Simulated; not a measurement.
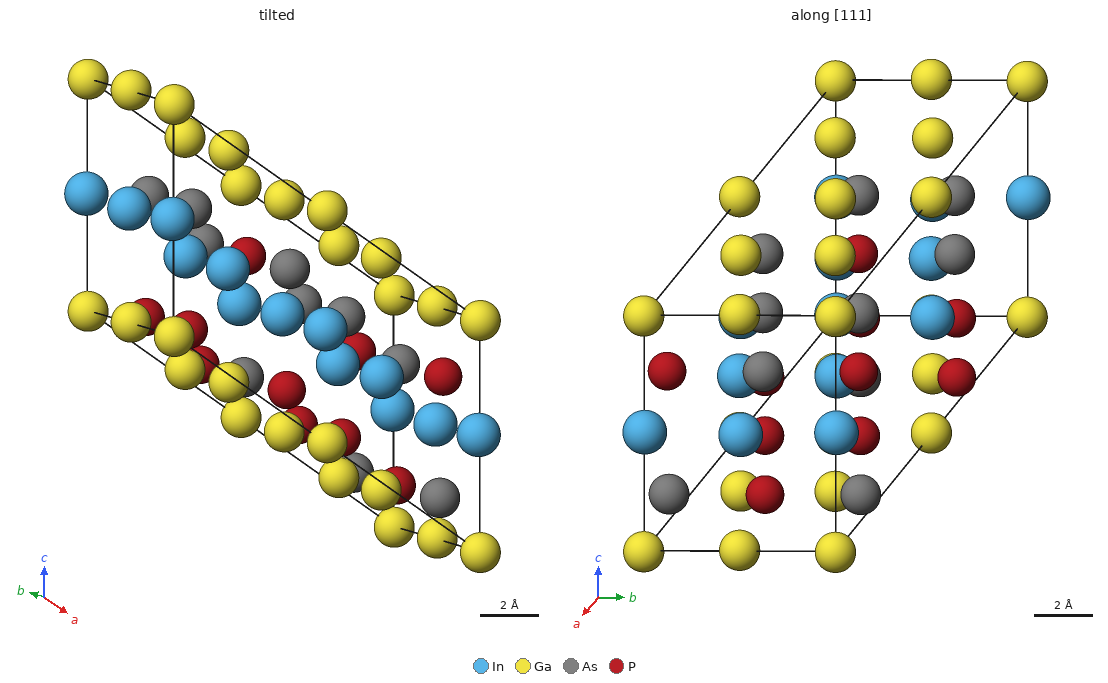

Figure: spheres-only view slightly off an axis and along [111]. The frame is the conventional unit cell; atoms at its boundary are shown with their periodic copies. Cell: a = 14.110 Å, b = 8.145 Å, c = 8.182 Å, α = 90.00°, β = 125.12°, γ = 90.00°.

Describe the crystal.

- The formula is InGaAsP.
- It is base-centred monoclinic, space group Cm (No. 8).
- The cell comprises 8 formula units: 8 In, 8 Ga, 8 As, 8 P.
- In takes three kinds of site: 4b with two P and two As in a tetrahedral arrangement (about 2.5 Å to P, 2.6 Å to As); 2a with three As and one P in a tetrahedral arrangement (about 2.6 Å to As, 2.5 Å to P); 2a with three As and one P in a tetrahedral arrangement (about 2.6 Å to As, 2.5 Å to P). Ga takes three kinds of site: 4b with two As and two P in a tetrahedral arrangement (about 2.4 to 2.5 Å to As, 2.4 Å to P); 2a with three P and one As in a tetrahedral arrangement (about 2.4 Å to P, 2.5 Å to As); 2a with three P and one As in a tetrahedral arrangement (about 2.5 Å to P, 2.4 Å to As). As takes three kinds of site: 4b with three In and one Ga in a tetrahedral arrangement (about 2.6 Å to In, 2.4 Å to Ga); 2a with three In and one Ga in a tetrahedral arrangement (about 2.6 Å to In, 2.4 Å to Ga); 2a with three Ga and one In in a tetrahedral arrangement (about 2.5 Å to Ga, 2.6 Å to In). P takes three kinds of site: 2a with three In and one Ga in a tetrahedral arrangement (about 2.5 Å to In, 2.4 Å to Ga); 4b with three Ga and one In in a tetrahedral arrangement (about 2.4 Å to Ga, 2.6 Å to In); 2a with three Ga and one In in a tetrahedral arrangement (about 2.4 Å to Ga, 2.5 Å to In).

The cell started as a structure listed in the Materials Project, with elements exchanged, so it need not be a known form of the compound. The structure drawn was relaxed with the program, DFT PBEsol, scalar-relativistic, plane waves, PAW.
